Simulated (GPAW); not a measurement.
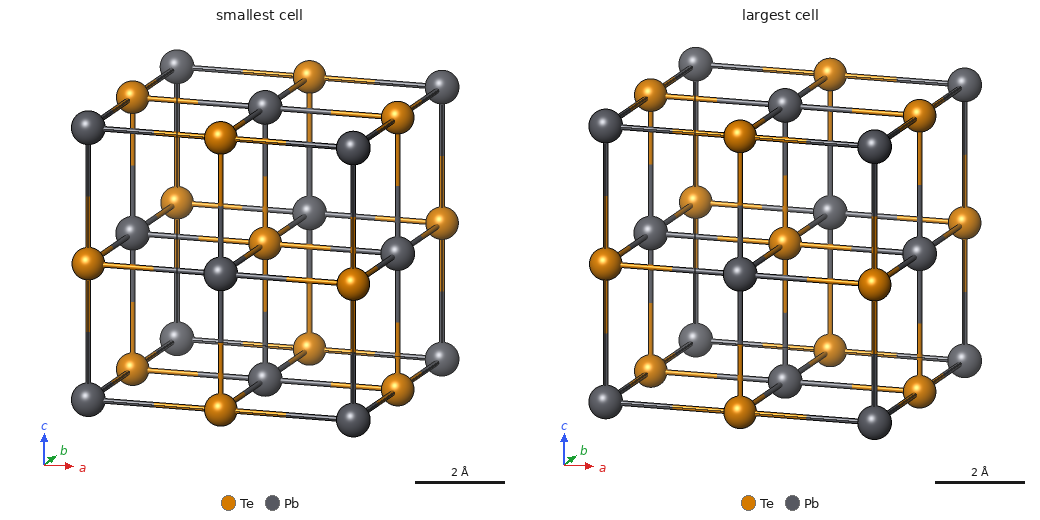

TePb, rock salt (NaCl type), space group Fm-3m (No. 225), relaxed (cell and atoms, zero pressure) with five choices of dispersion term on top of PBEsol; the smallest and the largest of the relaxed conventional cells are drawn to one scale (sticks follow a distance rule). The start was a structure as deposited in the Crystallography Open Database.

Alike in all runs: GPAW 26.7.0; functional PBEsol; potentials PAW data sets generated in the run's folder for this functional; cutoff 600 eV; k mesh 7 × 7 × 7 on the run's cell of 2 atoms; occupations fermi-dirac, width 0.05 eV; no spin polarisation; no spin-orbit coupling.

| level | volume (Å³/atom) | a (Å) | gap (eV) |
| --- | --- | --- | --- |
| none | ? | ? | ? |
| D3(BJ)-ATM | 31.90 | 6.343 | 0.84 |
| D4 | 32.37 | 6.374 | 0.87 |
| D3(BJ) | 31.78 | 6.335 | 0.84 |
| D3 | 32.50 | 6.382 | 0.87 |

What does none give?

Volume 33.18 Å³/atom; a 6.427 Å; gap 0.90 eV. That is the largest volume of all.

Order the levels by the relaxed volume, smallest first.

D3(BJ) (31.78 Å³/atom), D3(BJ)-ATM (31.90 Å³/atom), D4 (32.37 Å³/atom), D3 (32.50 Å³/atom), none (33.18 Å³/atom). Rows within a few tenths of a per cent can't be told apart.

Gaps are the least found on the k-mesh, which misses some points of high symmetry; where the band edges lie there, the true gap is smaller, at times by an eV.

Caveat: later steps reuse the first step's grids; spin-orbit coupling is left out, which shifts the gaps of compounds of heavy elements.

Time and hardware: 5 timed runs behind this (inputs of 2 atoms) needed 59 s to 2.2 min of wall time each (median 78 s), on one thread of Arm Neoverse V1. Among them: PBEsol cell relaxation, 59 s; PBEsol+D3 cell relaxation, 61 s; PBEsol+D3(BJ) cell relaxation, 78 s; PBEsol+D4 cell relaxation, 2.2 min. This isn't a like-for-like benchmark. The hosts were shared with other jobs.
